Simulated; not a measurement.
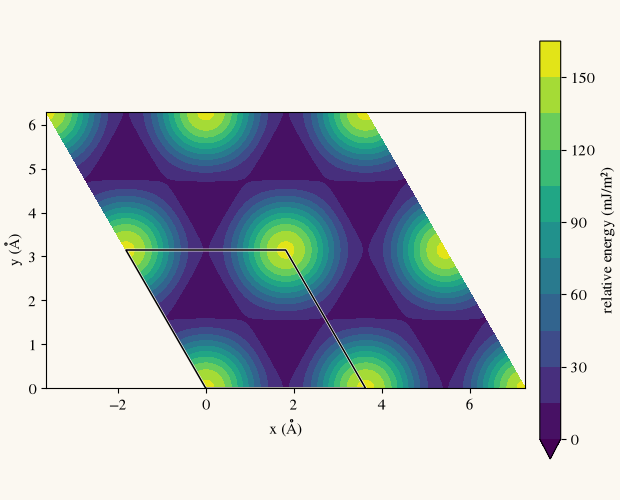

A bilayer of two ZrBrN sheets, the upper one turned by 180 degrees about the normal (12 atoms in the cell). The upper layer of a bilayer is slid over the lower one; relaxed at each slide: nothing; the origin of the map has Br7 above Br6; the distance between the facing planes is held at 3.23 Å. Places are given modulo a cell vector. The map is drawn in real space over the plane of the slide. The scan uses a 6 × 6 grid; 7 points were computed and 29 follow by symmetry. Energies are in mJ/m², from the lowest grid point. At a held distance the lowest stacking need not be the one that binds best once the distance relaxes. These are results of DFT PBE+D3(BJ), scalar-relativistic, plane waves, PAW, not measurements. Settings: cutoff 420 eV, k-mesh 9×9×1, gaussian smearing 0.05 eV, no spin polarisation.

In the figure: filled contours, the outline of one cell of the 2 × 2 shown. Between grid points the surface is interpolated.

The lowest grid point is at (2/6, 4/6) of the cell vectors; the map holds 2 wells of about this depth. The highest grid point, (0/6, 0/6) of the cell vectors, lies 154 mJ/m² above the lowest. On the interpolated surface the easiest way out of the lowest well to a well of about the same depth near (4/6, 2/6) of the cell vectors passes a barrier of about 14 mJ/m². Facing atoms of the upper layer at the lowest point: Br above Zr of a deeper plane, the Zr behind them above N; at the highest: Br above Br, the Zr behind them above Zr.

The upper layer is now not turned; all else is set up alike.

What does this change do to the map?

Answer. The equal wells of the first map split: (4/6, 2/6) of the cell vectors is now the lowest, and (2/6, 4/6) of the cell vectors lies 1.1 mJ/m² higher. The span from the lowest to the highest grid point stays at about 154 mJ/m². The easiest pass out of the lowest well goes from about 14 to about 15 mJ/m² on the interpolated surfaces. In the new map: facing atoms of the upper layer at the lowest point: Br above N of a deeper plane, the Zr behind them above Zr; at the highest: Br above Br, the Zr behind them above N.

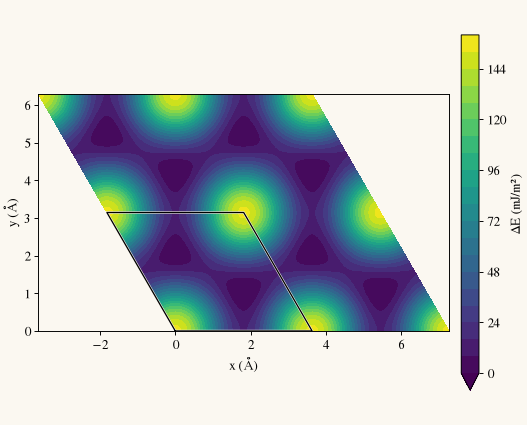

The map after the change, on a colour scale of its own. The picture shows filled contours, the outline of one cell of the 2 × 2 shown. Between grid points the surface is interpolated.

Run times: of two timed runs behind this (inputs of 12 atoms), the shorter took 6.5 min of wall time and the longer 22 min, on one thread of Arm Neoverse N1 or Intel Xeon Platinum 8375C (Ice Lake). Launch command: `dft run input.yaml --threads 1 --pin off --max-ram 3072MiB --backend cpu --events-out ev --progress --plain --runs-dir out`. The hosts were shared with other jobs. The program was a development build.
